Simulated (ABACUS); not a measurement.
Run report: Al, geometry relaxation (part 1 of 2)

Al (1 atom in the cell), computed with Kohn-Sham DFT of a periodic cell, PBE, PseudoDojo NC SR 0.4.1 PBE standard, no spin polarisation (ABACUS 3.10.1).

The structure derives from an entry of the Crystallography Open Database.

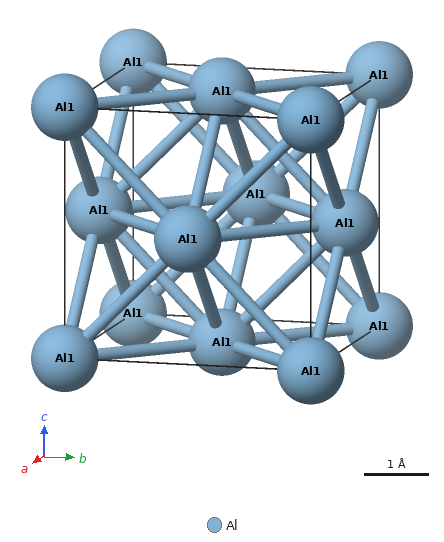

Figure 1. The input geometry (ball-and-stick view of the cell 4 times as large as that of the calculation, set on its symmetry axes, seen slightly off an axis; atoms are numbered from 1 in the order of the input).

## Key numbers

```csv
quantity,value
outcome,converged
space group (tolerance 0.01 Å),Fm-3m (225)
electrons treated,3
free energy,−63.0373 eV
Fermi energy,7.904 eV
gap on the k-point mesh,none (metallic)
pressure,0.10 GPa
final volume,16.49 Å³
largest force (length of the vector) at the end,under 0.001 eV/Å
final cell,"a = 2.857 Å, b = 2.857 Å, c = 2.857 Å, α = 60.00°, β = 60.00°, γ = 60.00°"
hardware,"4 threads of Intel Xeon @ 2.50GHz (Skylake/Cascade Lake), 16 GiB of memory available, shared host"
```

## The input
```
INPUT_PARAMETERS
suffix              Al
calculation         cell-relax
basis_type          pw
pseudo_dir          ./
symmetry            1
dft_functional      pbe
ecutwfc             41
pseudo_rcut         10
nspin               1
nbands              6
ks_solver           dav
smearing_method     fd
smearing_sigma      0.00367493
scf_thr             1e-08
scf_nmax            100
mixing_type         broyden
mixing_beta         0.7
cal_force           1
cal_stress          1
relax_nmax          60
force_thr_ev        0.01
relax_method        cg
out_stru            1
stress_thr          1
kpar                4
```

## File STRU
```
ATOMIC_SPECIES
Al 26.9815 Al.upf

LATTICE_CONSTANT
1.8897261246

LATTICE_VECTORS
0.0000000000 2.0248050000 2.0248050000
2.0248050000 0.0000000000 2.0248050000
2.0248050000 2.0248050000 0.0000000000

ATOMIC_POSITIONS
Direct

Al
0.0
1
0.0000000000 0.0000000000 0.0000000000 1 1 1
```

## File KPT
```
K_POINTS
0
Gamma
9 9 9 0 0 0
```

Launched with:
```bash
OMP_NUM_THREADS=1 mpirun -np 4 abacus > log
```

## Output
```
ABACUS v3.10.1

               Atomic-orbital Based Ab-initio Computation at UStc

 ------------------------------------------------------------------------------------

 READING GENERAL INFORMATION
                           global_out_dir = OUT.Al/
                           global_in_card = INPUT
                               pseudo_dir = ./
                              orbital_dir =
                                    DSIZE = 4
                                    GSIZE = 1

 READING UNITCELL INFORMATION
                                    ntype = 1
                  lattice constant (Bohr) = 1.88973
              lattice constant (Angstrom) = 1

 READING ATOM TYPE 1
                               atom label = Al
                      L=0, number of zeta = 1
                      L=1, number of zeta = 1
                      L=2, number of zeta = 1
             number of atom for this type = 1

                        TOTAL ATOM NUMBER = 1
DIRECT COORDINATES
    atom                   x                   y                   z     mag                  vx                  vy                  vz
taud_Al1            0.0000000000        0.0000000000        0.0000000000  0.0000        0.0000000000        0.0000000000        0.0000000000

                          Volume (Bohr^3) = 112.041
                             Volume (A^3) = 16.6027

 Lattice vectors: (Cartesian coordinate: in unit of a_0)
                   +0            +2.02481            +2.02481
             +2.02481                  +0            +2.02481
             +2.02481            +2.02481                  +0
 Reciprocal vectors: (Cartesian coordinate: in unit of 2 pi/a_0)
            -0.246937           +0.246937           +0.246937
            +0.246937           -0.246937           +0.246937
            +0.246937           +0.246937           -0.246937
 The esolver type has been set to : ksdft_pw

                PAO radial cut off (Bohr) = 10

 Read in pseudopotential file is Al.upf
                     pseudopotential type = NC
          exchange-correlation functional = PBE
                 nonlocal core correction = 1
                        valence electrons = 3
                                     lmax = 2
                           number of zeta = 2
                     number of projectors = 6
                           L of projector = 0
                           L of projector = 0
                           L of projector = 1
                           L of projector = 1
                           L of projector = 2
                           L of projector = 2
     initial pseudo atomic orbital number = 4

 SETUP THE ELECTRONS NUMBER
            electron number of element Al = 3
      total electron number of element Al = 3
            AUTOSET number of electrons:  = 3
                           occupied bands = 2
                                   NBANDS = 6
                                   NLOCAL = 9

 SETUP THE PLANE WAVE BASIS
 energy cutoff for charge/potential (unit:Ry) = 164
            fft grid for charge/potential = [ 24, 24, 24 ]
                        fft grid division = [ 1, 1, 1 ]
        big fft grid for charge/potential = [ 24, 24, 24 ]
                                     nbxx = 13824
                                     nrxx = 13824

 SETUP PLANE WAVES FOR CHARGE/POTENTIAL
                    number of plane waves = 3943
                         number of sticks = 337

 PARALLEL PW FOR CHARGE/POTENTIAL
     PROC   COLUMNS(POT)             PW
        1            337           3943
 --------------- sum -------------------
        1            337           3943
                            number of |g| = 83
                                  max |g| = 14.8177
                                  min |g| = 0

----------- Double Check Mixing Parameters Begin ------------
mixing_type: broyden
mixing_beta: 0.7
mixing_gg0: 1
mixing_gg0_min: 0.1
mixing_ndim: 8
----------- Double Check Mixing Parameters End ------------

 LATTICE VECTORS: (CARTESIAN COORDINATE: IN UNIT OF A0)
                   +0            +2.02481            +2.02481
             +2.02481                  +0            +2.02481
             +2.02481            +2.02481                  +0
                       right hand lattice = 1
                                   NORM_A = 2.86351
                                   NORM_B = 2.86351
                                   NORM_C = 2.86351
                           ALPHA (DEGREE) = 60
                           BETA  (DEGREE) = 60
                           GAMMA (DEGREE) = 60

 The lattice vectors have been changed (STRU_SIMPLE.cif)

(for optimal symmetric configuration:)
                             BRAVAIS TYPE = 3
                     BRAVAIS LATTICE NAME = 03. Cubic F (face-centered)
                                    ibrav = 3
                                    IBRAV = 3
                                  BRAVAIS = FACE CENTERED CUBIC
                       LATTICE CONSTANT A = 4.04961
Original cell was already a primitive cell.
                        ROTATION MATRICES = 48
              PURE POINT GROUP OPERATIONS = 48
                   SPACE GROUP OPERATIONS = 48
                              POINT GROUP = O_h
               POINT GROUP IN SPACE GROUP = O_h

 SETUP K-POINTS
                                    nspin = 1
                   Input type of k points = Monkhorst-Pack(Gamma)
                                   nkstot = 729
                       right hand lattice = 1
(for reciprocal lattice: )
                             BRAVAIS TYPE = 2
                     BRAVAIS LATTICE NAME = 02. Cubic I (body-centered)
                                    ibrav = 2
                       right hand lattice = 1
(for k-lattice: )
                             BRAVAIS TYPE = 2
                     BRAVAIS LATTICE NAME = 02. Cubic I (body-centered)
                                    ibrav = 2
                       right hand lattice = 1
                        ROTATION MATRICES = 48
                               nkstot_ibz = 35
K-POINTS REDUCTION ACCORDING TO SYMMETRY
     IBZ    DIRECT_X    DIRECT_Y    DIRECT_Z  WEIGHT  ibz2bz
       1  0.00000000  0.00000000  0.00000000  0.0014       0
       2  0.11111111  0.11111111  0.11111111  0.0110       1
       3  0.22222222  0.22222222  0.22222222  0.0110       2
       4  0.33333333  0.33333333  0.33333333  0.0110       3
       5  0.44444444  0.44444444  0.44444444  0.0110       4
       6  0.11111111  0.11111111  0.00000000  0.0082      10
       7  0.22222222  0.22222222  0.11111111  0.0329      11
       8  0.33333333  0.33333333  0.22222222  0.0329      12
       9  0.44444444  0.44444444  0.33333333  0.0329      13
      10 -0.44444444  0.44444444  0.44444444  0.0329      14
      11  0.44444444  0.33333333  0.33333333  0.0329      15
      12  0.22222222  0.22222222  0.33333333  0.0329      16
      13  0.22222222  0.11111111  0.11111111  0.0165      17
      14  0.22222222  0.22222222  0.00000000  0.0082      20
      15  0.33333333  0.11111111  0.33333333  0.0329      21
      16  0.44444444  0.44444444  0.22222222  0.0329      22
      17 -0.33333333  0.44444444  0.44444444  0.0329      23
      18 -0.44444444  0.33333333  0.33333333  0.0329      24
      19  0.44444444  0.22222222  0.22222222  0.0165      25
      20  0.33333333  0.33333333  0.00000000  0.0082      30
      21  0.44444444  0.44444444  0.11111111  0.0329      31
      22 -0.22222222  0.44444444  0.44444444  0.0329      32
      23 -0.33333333  0.33333333  0.33333333  0.0165      33
      24  0.44444444  0.44444444  0.00000000  0.0082      40
      25 -0.11111111  0.44444444  0.44444444  0.0165      41
      26  0.33333333  0.11111111  0.22222222  0.0329     102
      27  0.44444444  0.33333333  0.22222222  0.0658     103
      28 -0.44444444  0.44444444  0.33333333  0.0658     104
      29  0.44444444  0.33333333  0.11111111  0.0329     112
      30 -0.44444444  0.44444444  0.22222222  0.0658     113
[... 5 further k points ...]

                               nkstot now = 35
[... K-POINTS DIRECT COORDINATES: 35 rows ...]

           k-point number in this process = 9
       minimum distributed K point number = 8
[... stars of the k points ...]

[... K-POINTS CARTESIAN COORDINATES: 9 rows ...]

[... K-POINTS DIRECT COORDINATES: 9 rows ...]

 SETUP PLANE WAVES FOR WAVE FUNCTIONS
     energy cutoff for wavefunc (unit:Ry) = 41
              fft grid for wave functions = [ 24, 24, 24 ]
                    number of plane waves = 645
                         number of sticks = 97

 PARALLEL PW FOR WAVE FUNCTIONS
     PROC   COLUMNS(POT)             PW
        1             97            645
 --------------- sum -------------------
        1             97            645

 SETUP NONLOCAL PSEUDOPOTENTIALS IN PLANE WAVE BASIS
 Al non-local projectors:
 projector 1 L=0
 projector 2 L=0
 projector 3 L=1
 projector 4 L=1
 projector 5 L=2
 projector 6 L=2
      TOTAL NUMBER OF NONLOCAL PROJECTORS = 18

 Init Non-Local PseudoPotential table :
 Init Non-Local-Pseudopotential done.

                                     npwx = 531

 Make real space PAO into reciprocal space.
       max mesh points in Pseudopotential = 1001
     dq(describe PAO in reciprocal space) = 0.01
                                    max q = 1288

 number of pseudo atomic orbitals for Al is 2
WARNING: norm of atomic wavefunction # 1 of atomic type Al is 0.99999, renormalized
WARNING: norm of atomic wavefunction # 2 of atomic type Al is 0.998797, renormalized

 -------------------------------------------
 STEP OF RELAXATION : 1
 -------------------------------------------
                                 init_chg = atomic

 PW ALGORITHM --------------- ION=   1  ELEC=   1--------------------------------
 Notice: Threshold on eigenvalues was too large.
 hsover_error=0.03 > DRHO=0.0057592
 Origin diag ethr = 0.01
 New diag ethr = 0.000191973

 Density error is 0.00575217137658
                          Error Threshold = 0.000191973289541
----------------------------------------------------------
     Energy           Rydberg                 eV
```
